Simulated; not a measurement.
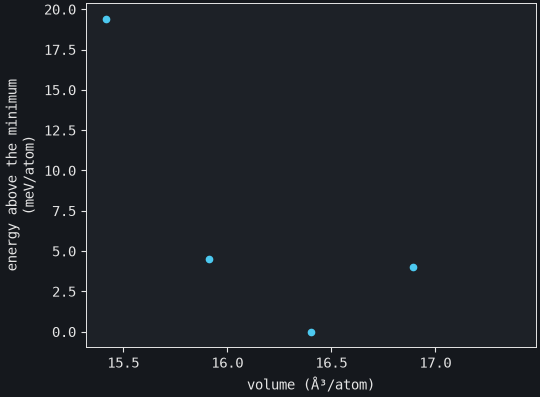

The picture above shows the energy above the minimum against volume for CuBiSeO, space group P4/nmm (No. 129).

Cell as given: a = 3.858 Å, b = 3.858 Å, c = 8.816 Å, α = 90.00°, β = 90.00°, γ = 90.00°; 8 atoms.

Computed with an electronic-structure code: third-order Birch-Murnaghan fit to density functional energies at scaled volumes of the given relaxed cell, shape and atoms relaxed at each volume (as far as symmetry leaves them free); energies count from the fitted minimum; plane waves with PAW datasets, Γ-centred k mesh. Level: LDA, no spin polarisation.

- wave cutoff: 420 eV
- k mesh: 10×10×4
- occupations: Gaussian
- smearing width: 0.01 eV

The point at volume 17.386 Å³/atom is left out of the plot. What does the calculation give there?

| volume (Å³/atom) | energy above the minimum (meV/atom) |
| --- | --- |
| 17.386 | 15.2 |

Keep in mind: a crossing between the sampled k points may be missed.

Timing: 5 of the runs behind this (inputs of 8 atoms) took 59 s to 2.5 min of wall time each (median 82 s), on 2 threads of AMD EPYC 7R32 (Zen 2). The hosts were shared, and the program was a development build.
